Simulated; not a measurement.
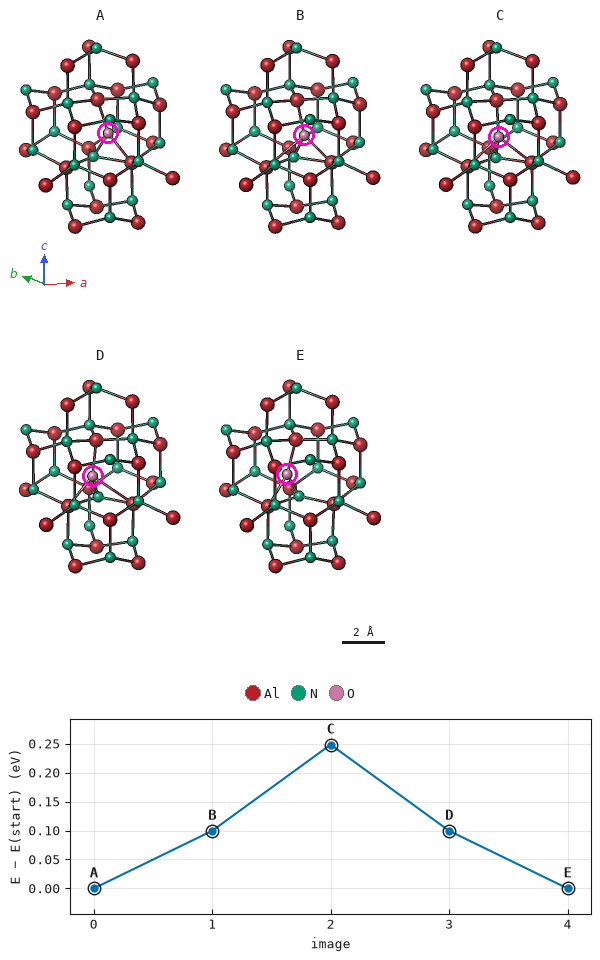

A nudged-elastic-band calculation for a defect cell of composition Al₁₆N₁₆O (33 atoms in the cell). Images are numbered from 0 (start) to 4 (end). Frames A to E are images 0, 1, 2, 3, 4. The picture is a ball-and-stick view of the atoms within 4.7 Å of the middle of the path, seen from a free direction. The moving atom is ringed, with any periodic copies. Bonds to atoms that aren't drawn are left out.

Theory: DFT PBE, scalar-relativistic, plane waves, PAW. Run with plane-wave cutoff 420 eV; k-point mesh 2 × 2 × 2; Gaussian smearing 0.02 eV; 3 movable images; climbing image.

Describe the mechanism and the energy profile.

Answer. The O atom travels furthest, 1.04 Å from end to end, along −a, on a path that bends up to 0.28 Å away from the straight line. At the highest image its nearest neighbour (N) is 1.50 Å away, against 1.47 Å at the start, and the surrounding atoms stand up to 0.15 Å off the mean of their end positions. The barrier is about 0.248 eV in both directions, with image 2 at the top; the ends have the same energy. The band converged in 8 iterations. The largest component of the band force went from 4.7 to 0.018 eV/Å. The climbing image converged on the top of the path. Its curvatures weren't checked.

Limits of the set-up: the periodic images lie only 6.3 Å apart, so the values are limited by the cell's size.

Cost: 2.3 min on 4 threads of Arm Neoverse V1, on a shared host, peak memory 1.7 GiB.
